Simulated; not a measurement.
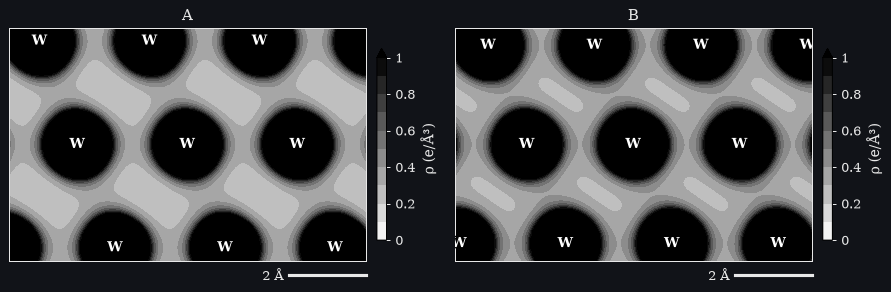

W. The valence pseudo-density of two cells that differ in size and shape, on the (100) plane of each (indices in the axes of the calculation cell), at one length scale and on one colour scale: A has 17.6 Å³ an atom and B 15.1.

Computed with DFT PBE, scalar-relativistic, plane waves, PAW.

The density is the valence pseudo-density of a PAW calculation; it isn't the true density close to the nuclei.

The larger cell:

```
CELL_PARAMETERS angstrom
-1.67670 1.63961 1.63961
1.63961 -1.67670 1.63961
1.63961 1.63961 -1.67670
ATOMIC_POSITIONS crystal
W 0.00000 0.00000 0.00000
```

The smaller cell: a = 2.768 Å, b = 2.768 Å, c = 2.768 Å, α = 111.29°, β = 111.29°, γ = 111.29°.

### What does the compression do to the bonding and the properties?

From the larger cell to the smaller, one W–W contact goes from 2.86 to 2.77 Å, and the density at its midpoint from 0.35 to 0.39 e/Å³; the pressure goes from −22 to 26 GPa.

PAW datasets: the set soft_1.

Run times: of two timed runs behind this (PBE single point), the shorter took 8.2 s of wall time and the longer 9.9 s, on one thread of Arm Neoverse V2. The hosts were shared, so the times are rough. The program was a development build.
